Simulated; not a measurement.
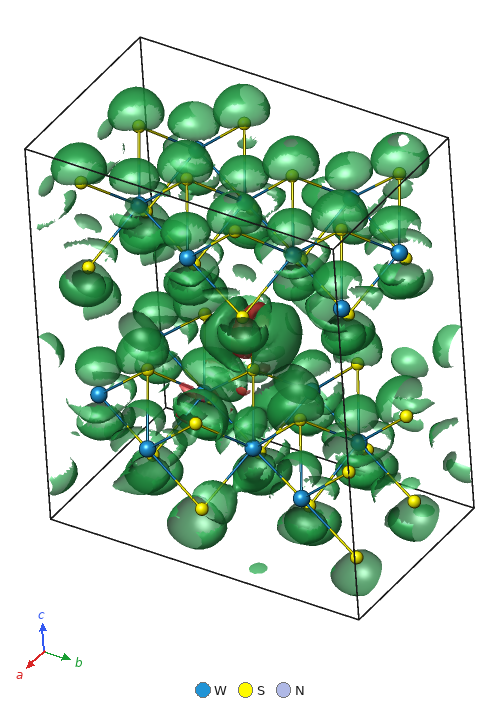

Figure 1: Interstitial N in WS2 (48-site supercell, charge −1 at the neutral defect's positions). Change of density from the neutral defect, for each electron added, positive where density is gained: green surfaces at +0.002 and red ones at −0.002 1/Å³, in the supercell (defect at the centre) seen at an oblique angle (the regions close to the nuclei are left out). Cores are masked to 1.0 Å (W), 0.7 Å (S) and 0.6 Å (N).

Host space group R3m; k mesh 2×1×1, Gaussian smearing of 0.05 eV; spin-polarised; the charge is compensated by a uniform background, with no correction for the cell's size. The N atom has relaxed 1.2 Å away from where it was put; distances are from its end position. Periodic copies of the defect are only 6.3 Å apart, so its states may overlap. The defect started at one place with small seeded moments; other sites and spin states weren't tried.

These are results of DFT PBE, scalar-relativistic, plane waves, PAW, not measurements.

Core electrons are frozen (PAW), so the fields are smoothed inside the atomic spheres.

Where does the charge come from or go?

Answer. The map is the change of the whole density, so it holds the host's screening as well as the carrier: under 10 % of it stands above the even share that like atoms far from the site hold, and under 10 % lies on the two atoms within 1.8 Å of the site, out of 49.
- Shares are sums over atomic cells sized by the Bader volumes.
- The moment goes from 0.2 to 0.0 μB; a value that isn't whole means levels partly filled under the smearing.
- The neutral cell has no gap at its Fermi level: its highest electrons sit in a partly filled band, so moments needn't be whole; PBE's narrow gaps, its spreading of carriers and the small cell can add to this.

Run times: 4 timed runs behind this (inputs of 48 to 49 atoms) needed 6.3 s to 5 min of wall time each, on 4 threads of Arm Neoverse V2. Launch command: `dft run input.yaml --threads 4 --pin off --max-ram 10240MiB --backend cpu --events-out ev --progress --plain --runs-dir out`. The machines were shared, so the times are rough. The program was a development build.
